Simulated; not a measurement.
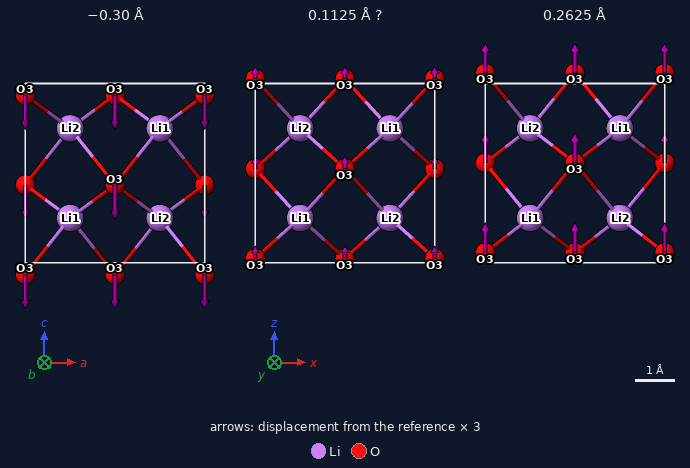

Energy scan for a crystal of Li₂O (Fm-3m), in which the whole O sublattice is shifted rigidly, along Cartesian [0 0 1], all else fixed. Style: ball-and-stick. Shown: the conventional cell (4 times the calculation's cell), along the b axis. Purple arrows: displacements from the reference. Lengths and directions refer to the drawn axes.

Method: DFT r2SCAN, scalar-relativistic, plane waves, PAW. (plane-wave cutoff 500 eV; k-point mesh 8 × 8 × 8; occupations gaussian; smearing width 0.05 eV; no spin polarisation). Energies (free energies at the smearing named) are counted from the cell as listed in its source, which wasn't relaxed.

```
displacement (Å)  E − E(ref) (meV/cell)
         −0.3000                  227.0
         −0.1500                   57.7
          0.0000                    0.0
          0.0375                    3.6
          0.0750                   14.5
          0.1125                      ?
          0.1875                   89.9
          0.2250                  129.0
          0.2625                  174.7
```

Fill in the missing row.

A straight line between the two neighbours gives 39.6 meV/cell. A cubic through the four nearest rows (0.0375, 0.0750, 0.1875, 0.2250) gives, with Lagrange weights, (−0.3000)(3.6) + (1.0000)(14.5) + (0.5000)(89.9) + (−0.2000)(129.0) = 32.6 meV/cell. The calculation gives 32.5 meV/cell, so the cubic is 0.1 meV/cell too high and the straight line 7.1 meV/cell too high, as the curve bends upwards here.

The whole profile:

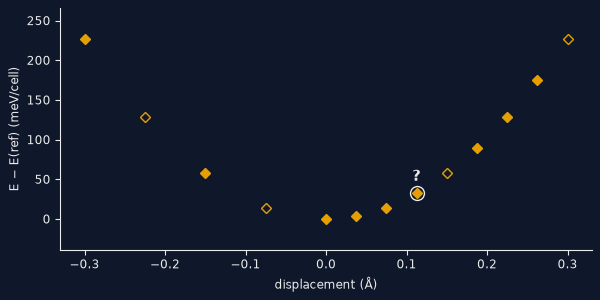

Cost: 9 of the runs behind this (r2SCAN single point; inputs of 3 atoms) took 1.5 to 3.1 s of wall time each (median 3.1 s), on one thread of Arm Neoverse V1. Launch command: `dft run input.yaml --threads 1 --pin off --max-ram 2560MiB --backend cpu --events-out ev --progress --plain --runs-dir out`. The hosts were shared, so the times are rough. The program was a development build.
